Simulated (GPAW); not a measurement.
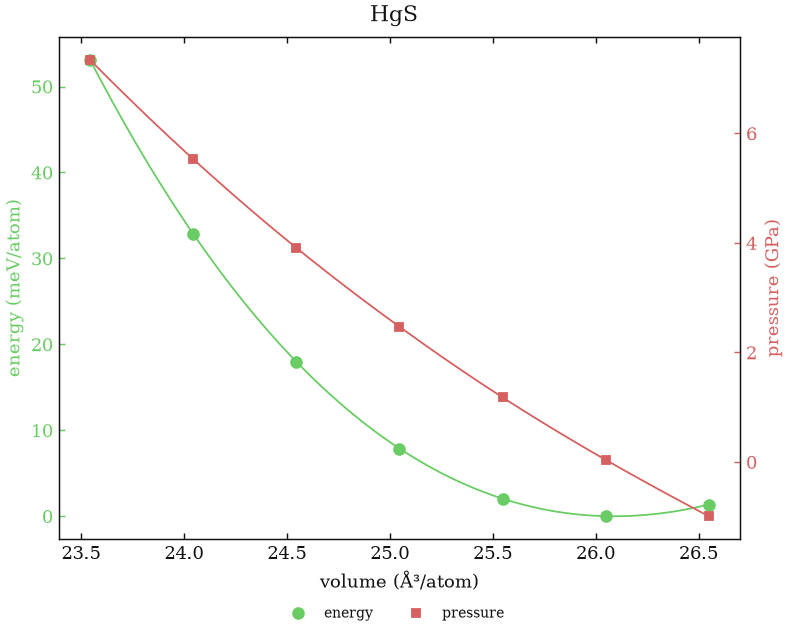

The figure shows the energy and pressure against volume for HgS, space group F-43m (No. 216).

Cell as given: a = 4.138 Å, b = 4.138 Å, c = 4.138 Å, α = 60.00°, β = 60.00°, γ = 60.00°; 2 atoms.

Computed with GPAW 26.7.0: PAW DFT in plane waves, on a grid or in atomic orbitals, no spin polarisation; energies at scaled volumes of the given cell, shape and fractions fixed, counted from the fit's minimum, third-order Birch-Murnaghan fit. Level: PBEint.

- k mesh: 6×6×6
- occupations: Fermi–Dirac
- smearing width: 0.05 eV
- potentials: PAW data sets made by gpaw setup for the functional
- wave cutoff: 600 eV
- program settings: basis pw

**How stiff is the solid, and where is its volume at rest?**

A third-order Birch–Murnaghan fit gives V0 = 26.09 Å³/atom, B0 = 55.9 GPa and B′ = 4.9.

**How does the pressure vary with volume?**

It falls from 7.34 GPa at volume 23.54 Å³/atom to −0.99 GPa at 26.55 Å³/atom, and changes sign near 26.07 Å³/atom.

Keep in mind: spin-orbit coupling left out, heavy elements.

Timing: the PBEint equation of state behind this (2 atoms in its input) took 95 s of wall time on one thread of Intel Xeon Platinum 8488C (Sapphire Rapids). The host was shared, so the time is rough.
